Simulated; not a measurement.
## Single-point calculation of Ta3Si (part 1 of 2)

System: Ta3Si (slab, 16 atoms in the cell).
Method: DFT, PBEsol, plane waves, PAW, no spin polarisation.

The structure derives from a Materials Project entry. Some settings of this run were made unusual or wrong on purpose. Figures and captions count atoms from 1; the log counts them from 0 in places.

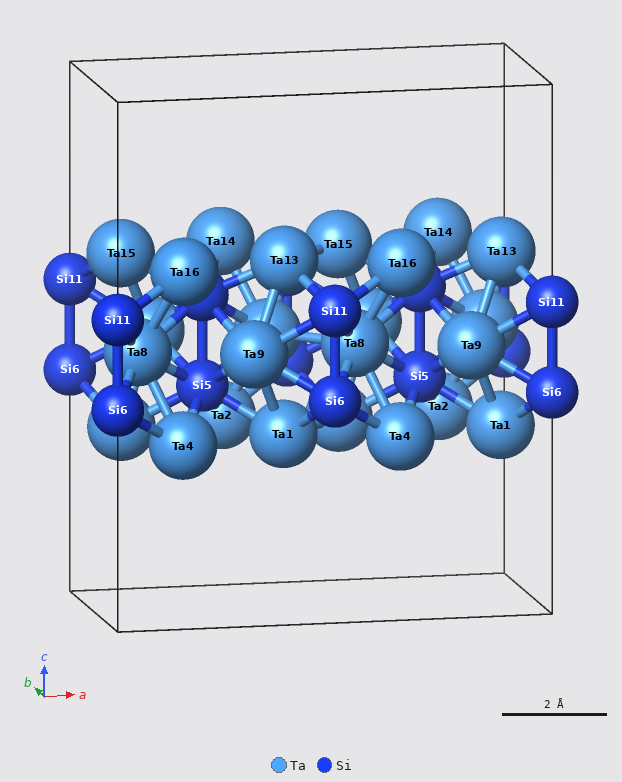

The input geometry (ball-and-stick view of the 2 × 1 repeat of the cell, with the vacuum cut short, seen slightly off an axis; atoms are numbered from 1 in the order of the input). An atom can appear more than once, as a periodic image.

### What the run reported

- outcome: converged
- electrons treated: 172
- free energy: −119838.7813 eV
- Fermi energy: 14.682 eV
- gap on the k-point mesh: none (metallic)
- largest force (length of the vector): 51.575 eV/Å
- hardware: 2 threads of Intel Xeon @ 2.90GHz (Ice Lake), 192 GiB of memory available, shared host
- wall time: 42 s (CPU time 78 s)
- peak memory: 0.69 GiB

This input holds a deliberate fault: a lattice far too small (`crystal.lattice`). The atoms are squeezed together and the pressure is enormous. The program still converged; that alone doesn't make its numbers results for the intended system. Notes on the run: the density in the vacuum is higher than it should be, so vacuum levels may be off.

### Input file
```yaml
crystal:
  lattice:
    - [4.29572741, 0.0, 0.0]
    - [0.0, 4.29572741, 0.0]
    - [0.0, 0.0, 15.42785911]
  atoms:
    - { symbol: Ta, position: [0.8369338061, 0.3369338061, 0.385665954] }
    - { symbol: Ta, position: [0.6630661939, 0.8369338061, 0.385665954] }
    - { symbol: Ta, position: [0.1630661939, 0.6630661939, 0.385665954] }
    - { symbol: Ta, position: [0.3369338061, 0.1630661939, 0.385665954] }
    - { symbol: Si, position: [0.5, 0.5, 0.442832977] }
    - { symbol: Si, position: [0.0, 0.0, 0.442832977] }
    - { symbol: Ta, position: [0.3344976126, 0.8344976126, 0.4978443638] }
    - { symbol: Ta, position: [0.1655023874, 0.3344976126, 0.4978443638] }
    - { symbol: Ta, position: [0.6655023874, 0.1655023874, 0.4978443638] }
    - { symbol: Ta, position: [0.8344976126, 0.6655023874, 0.4978443638] }
    - { symbol: Si, position: [0.0, 0.0, 0.5580572415] }
    - { symbol: Si, position: [0.5, 0.5, 0.5580572415] }
    - { symbol: Ta, position: [0.8415076326, 0.3415076326, 0.6072142317] }
    - { symbol: Ta, position: [0.6584923674, 0.8415076326, 0.6072142317] }
    - { symbol: Ta, position: [0.1584923674, 0.6584923674, 0.6072142317] }
    - { symbol: Ta, position: [0.3415076326, 0.1584923674, 0.6072142317] }
basis:
  ecutwfc: 420
kpoints:
  mp_grid: { grid: [5, 5, 1] }
hamiltonian:
  xc: pbesol
scf:
  occupations: { method: gaussian, width: 0.1 }
  max_iter: 80
output:
  forces: true
  eigenvalues: true
efield:
  axis: 3
  dipole_correction: true
  ramp_width: 0.04
```

Launch command:
```bash
dft run input.yaml --threads 2 --pin off --max-ram 5120MiB --backend cpu --events-out ev --progress --plain --runs-dir out
```

### The program's output
```
Engine: dft, x86_64-unknown-linux-gnu
Pseudopotentials: kind: paw
Pseudopotential: Ta, paw, valence charge 13, recommended cutoff 420 eV (normal), Ta.paw
Pseudopotential: Si, paw, valence charge 4, recommended cutoff 420 eV (normal), Si.paw
Functional definition: PBEsol
  exchange = pbesol_x
  correlation = pbesol_c
Crystal: 16 atoms, lattice volume = 284.695 Å³
Basis set: ecut = 420 eV, 5579 PW (Γ), exchange–correlation on 60×60×216 points (8 copies of the dense FFT grid, shifted against one another)
Bands: 104, of which v1, the nominal top of the filled ones, is band 86 counted from 1 (85 counted from 0)
Symmetry: 8 space group operations
Space group: P4bm (ITA 100), of the structure as read, at distance tolerance 6.6e-5 Å
k-points: 6 of 25
Non-local potential: Ta, projectors of the file, l = 0: 3, l = 1: 2, l = 2: 2, l = 3: 1
Non-local potential: Si, projectors of the file, l = 0: 2, l = 1: 2, l = 2: 2
PAW form: soft (Blöchl's): semilocal exchange-correlation on the pseudo side does not see the compensation charge
PAW frozen core: Ta, regenerated for the run's functional, and the local potential with it (the file was generated under x = pbe(κ = 0.804, μ = 0.2195149727645171), c = pbe(β = 0.06672455060314922))
PAW frozen core: Si, regenerated for the run's functional, and the local potential with it (the file was generated under x = pbe(κ = 0.804, μ = 0.2195149727645171), c = pbe(β = 0.06672455060314922))
PAW one-centre angular grid: Ta, 590 points (default); XC on 64 Gauss nodes
PAW one-centre angular grid: Si, 110 points (default); XC on 64 Gauss nodes
Initial density: superposition of atomic densities (neutral atoms: chi_scale 0, normalization atom), corrected by the library's trained network
Initial wavefunctions: pseudopotential atomic-orbital guess
Functional: x = pbesol(κ = 0.804, μ = 0.12345679012345678), c = pbesol(β = 0.046)
SCF iter   1: F=—  HF=-120732.627302 eV  |F-HF|=—  |Δ(HF+E_count)|=         —  Δρ=4.93e-1  dr2=2.16e4  ethr=1.77e-3  p=0.683 e·Å  D=4.34e-1 V/Å  ΔV_dip=-6.70 eV  dr2_dipole=2.90e3  V_vac-E_F(+/−)=-15.96/-9.04 eV  ⟨swp⟩=19.3  Hψ=6533  notcnv=0  defer=16
efield: sawtooth ramp at fractional position 0.9764 (placed from the atoms, in the widest stretch of the axis that holds none; the zero of the levels goes with the place), width 0.0400; the density the first Hamiltonian is built on has a dipole p = 0.683 e·Å; the dipole correction subtracts the counter field D = 4.34e-1 V/Å, which shifts the + side's vacuum level by -6.70 eV against the − side's; the planar-averaged density in the ramp window peaks in size at 8.0e-3 e/Å³
preconditioner: auto → LDOS  [metal: Δε(μ)=0.026 eV  Ē_g=17.492 eV  σ=0.100 eV  W_gap=0.14  n_scr=84 (ndim 8)  ℏωp=26.7 eV  f_vac=0.533  D(μ)=12.65/eV (n_scr^D=92)  β→1.0]
SCF iter   2: F=—  HF=-121420.548644 eV  |F-HF|=—  |Δ(HF+E_count)|=    6.88e2  Δρ=7.54e-1  dr2=7.81e3  ethr=1.77e-3  p=0.536 e·Å  D=3.41e-1 V/Å  ΔV_dip=-5.26 eV  dr2_dipole=1.25e1  V_vac-E_F(+/−)=22.24/26.72 eV  ⟨swp⟩=46.0  Hψ=20950  notcnv=9  defer=88
SCF iter   3: F=—  HF=-121006.653042 eV  |F-HF|=—  |Δ(HF+E_count)|=    4.14e2  Δρ=5.53e-1  dr2=5.54e3  ethr=1.77e-3  p=-5.224 e·Å  D=-3.32e0 V/Å  ΔV_dip=51.22 eV  dr2_dipole=9.00e1  V_vac-E_F(+/−)=113.17/63.14 eV  ⟨swp⟩=17.0  Hψ=3668  notcnv=0  defer=96
SCF iter   4: F=—  HF=-120317.878842 eV  |F-HF|=—  |Δ(HF+E_count)|=    6.89e2  Δρ=2.57e-1  dr2=1.86e3  ethr=1.77e-3  p=-6.308 e·Å  D=-4.01e0 V/Å  ΔV_dip=61.86 eV  dr2_dipole=9.57e1  V_vac-E_F(+/−)=119.53/59.60 eV  ⟨swp⟩=46.0  Hψ=17476  notcnv=39  defer=102
SCF iter   5: F=—  HF=-119931.083080 eV  |F-HF|=—  |Δ(HF+E_count)|=    3.87e2  Δρ=9.19e-2  dr2=1.16e2  ethr=1.77e-3  p=-4.043 e·Å  D=-2.57e0 V/Å  ΔV_dip=39.64 eV  dr2_dipole=1.64e1  V_vac-E_F(+/−)=70.84/32.84 eV  ⟨swp⟩=26.0  Hψ=9313  notcnv=0  defer=78
SCF iter   6: F=—  HF=-119965.622882 eV  |F-HF|=—  |Δ(HF+E_count)|=    3.45e1  Δρ=6.37e-2  dr2=2.16e2  ethr=1.77e-3  p=-4.594 e·Å  D=-2.92e0 V/Å  ΔV_dip=45.05 eV  dr2_dipole=4.18e1  V_vac-E_F(+/−)=82.55/39.22 eV  ⟨swp⟩=18.2  Hψ=4810  notcnv=0  defer=78
SCF iter   7: F=—  HF=-119879.824835 eV  |F-HF|=—  |Δ(HF+E_count)|=    8.58e1  Δρ=4.54e-2  dr2=9.14e1  ethr=1.77e-3  p=-2.437 e·Å  D=-1.55e0 V/Å  ΔV_dip=23.90 eV  dr2_dipole=4.44e0  V_vac-E_F(+/−)=48.12/25.34 eV  ⟨swp⟩=14.0  Hψ=3483  notcnv=0  defer=75
SCF iter   8: F=—  HF=-119846.766817 eV  |F-HF|=—  |Δ(HF+E_count)|=    3.31e1  Δρ=4.72e-2  dr2=3.47e1  ethr=1.77e-3  p=-0.785 e·Å  D=-4.99e-1 V/Å  ΔV_dip=7.69 eV  dr2_dipole=7.42e0  V_vac-E_F(+/−)=19.55/12.44 eV  ⟨swp⟩=15.7  Hψ=3805  notcnv=0  defer=65
SCF iter   9: F=—  HF=-119847.049599 eV  |F-HF|=—  |Δ(HF+E_count)|=   2.83e-1  Δρ=4.39e-2  dr2=3.15e1  ethr=1.77e-3  p=-0.865 e·Å  D=-5.50e-1 V/Å  ΔV_dip=8.48 eV  dr2_dipole=5.49e0  V_vac-E_F(+/−)=21.10/13.24 eV  ⟨swp⟩=5.2  Hψ=1066  notcnv=0  defer=57
SCF iter  10: F=—  HF=-119851.738328 eV  |F-HF|=—  |Δ(HF+E_count)|=    4.69e0  Δρ=6.53e-2  dr2=1.36e2  ethr=1.77e-3  p=0.224 e·Å  D=1.42e-1 V/Å  ΔV_dip=-2.20 eV  dr2_dipole=6.11e1  V_vac-E_F(+/−)=4.07/6.54 eV  ⟨swp⟩=17.2  Hψ=3460  notcnv=0  defer=68  recentre
SCF iter  11: F=—  HF=-119847.165321 eV  |F-HF|=—  |Δ(HF+E_count)|=    4.57e0  Δρ=3.74e-2  dr2=4.06e1  ethr=1.77e-3  p=-0.988 e·Å  D=-6.28e-1 V/Å  ΔV_dip=9.69 eV  dr2_dipole=7.36e0  V_vac-E_F(+/−)=19.44/10.08 eV  ⟨swp⟩=15.0  Hψ=4255  notcnv=0  defer=83
SCF iter  12: F=—  HF=-119838.756832 eV  |F-HF|=—  |Δ(HF+E_count)|=    8.41e0  Δρ=1.04e-2  dr2=4.86e-1  ethr=1.77e-3  p=-0.100 e·Å  D=-6.37e-2 V/Å  ΔV_dip=0.98 eV  dr2_dipole=5.35e-2  V_vac-E_F(+/−)=5.40/4.50 eV  ⟨swp⟩=12.8  Hψ=2618  notcnv=0  defer=65
SCF iter  13: F=—  HF=-119838.752285 eV  |F-HF|=—  |Δ(HF+E_count)|=   4.55e-3  Δρ=4.59e-3  dr2=1.70e-1  ethr=2.83e-4  p=-0.015 e·Å  D=-9.54e-3 V/Å  ΔV_dip=0.15 eV  dr2_dipole=6.80e-3  V_vac-E_F(+/−)=4.48/4.37 eV  ⟨swp⟩=8.0  Hψ=2073  notcnv=0  defer=55
SCF iter  14: F=—  HF=-119838.782990 eV  |F-HF|=—  |Δ(HF+E_count)|=   3.07e-2  Δρ=3.03e-3  dr2=5.02e-2  ethr=9.88e-5  p=-0.014 e·Å  D=-8.87e-3 V/Å  ΔV_dip=0.14 eV  dr2_dipole=1.74e-3  V_vac-E_F(+/−)=4.61/4.48 eV  ⟨swp⟩=5.2  Hψ=1417  notcnv=0  defer=51
SCF iter  15: F=—  HF=-119838.781029 eV  |F-HF|=—  |Δ(HF+E_count)|=   1.96e-3  Δρ=9.92e-4  dr2=9.02e-3  ethr=2.92e-5  p=0.005 e·Å  D=3.09e-3 V/Å  ΔV_dip=-0.05 eV  dr2_dipole=1.67e-3  V_vac-E_F(+/−)=4.37/4.41 eV  ⟨swp⟩=3.8  Hψ=1468  notcnv=0  defer=49
SCF iter  16: F=—  HF=-119838.781052 eV  |F-HF|=—  |Δ(HF+E_count)|=   2.23e-5  Δρ=1.68e-4  dr2=1.20e-4  ethr=5.25e-6  p=0.013 e·Å  D=8.18e-3 V/Å  ΔV_dip=-0.13 eV  dr2_dipole=1.18e-5  V_vac-E_F(+/−)=4.27/4.39 eV  ⟨swp⟩=4.3  Hψ=1481  notcnv=0  defer=49
SCF iter  17: F=—  HF=-119838.781253 eV  |F-HF|=—  |Δ(HF+E_count)|=   2.01e-4  Δρ=6.09e-5  dr2=7.74e-5  ethr=7.00e-8  p=0.013 e·Å  D=8.25e-3 V/Å  ΔV_dip=-0.13 eV  dr2_dipole=2.67e-5  V_vac-E_F(+/−)=4.25/4.38 eV  ⟨swp⟩=6.5  Hψ=2045  notcnv=0  defer=48
SCF iter  18: F=—  HF=-119838.781340 eV  |F-HF|=—  |Δ(HF+E_count)|=   8.69e-5  Δρ=2.75e-5  dr2=1.39e-5  ethr=4.50e-8  p=0.011 e·Å  D=7.00e-3 V/Å  ΔV_dip=-0.11 eV  dr2_dipole=1.04e-6  V_vac-E_F(+/−)=4.27/4.38 eV  ⟨swp⟩=4.8  Hψ=985  notcnv=0  defer=48
SCF iter  19: F=—  HF=-119838.781338 eV  |F-HF|=—  |Δ(HF+E_count)|=   1.86e-6  Δρ=8.91e-6  dr2=5.64e-7  ethr=8.10e-9  p=0.011 e·Å  D=7.03e-3 V/Å  ΔV_dip=-0.11 eV  dr2_dipole=4.16e-7  V_vac-E_F(+/−)=4.27/4.38 eV  ⟨swp⟩=4.2  Hψ=1110  notcnv=0  defer=48
SCF iter  20: F=-119838.781338 eV  HF=-119838.781338 eV  |F-HF|=1.52e-7  |Δ(HF+E_count)|=   2.90e-7  Δρ=3.10e-6  dr2=5.52e-8  ethr=5.81e-11  p=0.011 e·Å  D=6.88e-3 V/Å  ΔV_dip=-0.11 eV  dr2_dipole=5.05e-8  V_vac-E_F(+/−)=4.27/4.38 eV  ⟨swp⟩=42.2  Hψ=8917  notcnv=0
WARN: efield: at this solve's end the planar-averaged density reaches 3.31e-5 e/Å³ inside the ramp window [0.9116, 0.0813] (bound 1e-5 e/Å³); the window's nearer edge stands 4.70 Å from this solve's nearest atom along the axis. Its work functions, free energy, forces, stress, dipole, levels and responses can be off, and this figure does not tell by how much. A short vacuum, a low `basis.ecutwfc` or `basis.ecutrho_ratio` and negative occupations (`scf.occupations.method`) can put density there. See the manual's quickstart, § The vacuum guard
SCF 1 converged in 20 iterations: F = -119838.781338 eV  dr2 = 5.52e-8
  greatest PAW one-centre occupation: 1.008 electrons in one spin orbital (limit 2), on the Ta atom at site 8 (counted from 0), in its partial waves of l = 1
```

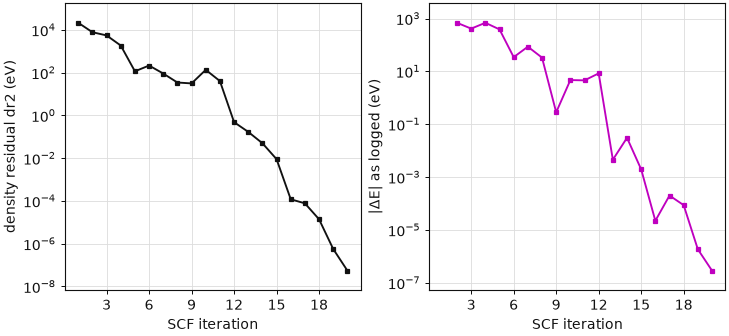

Convergence of the self-consistent field: density residual dr2 and size of the energy change against the SCF iteration. The residual comes down, with one marked jump up, by a factor of about 4, at step 10.
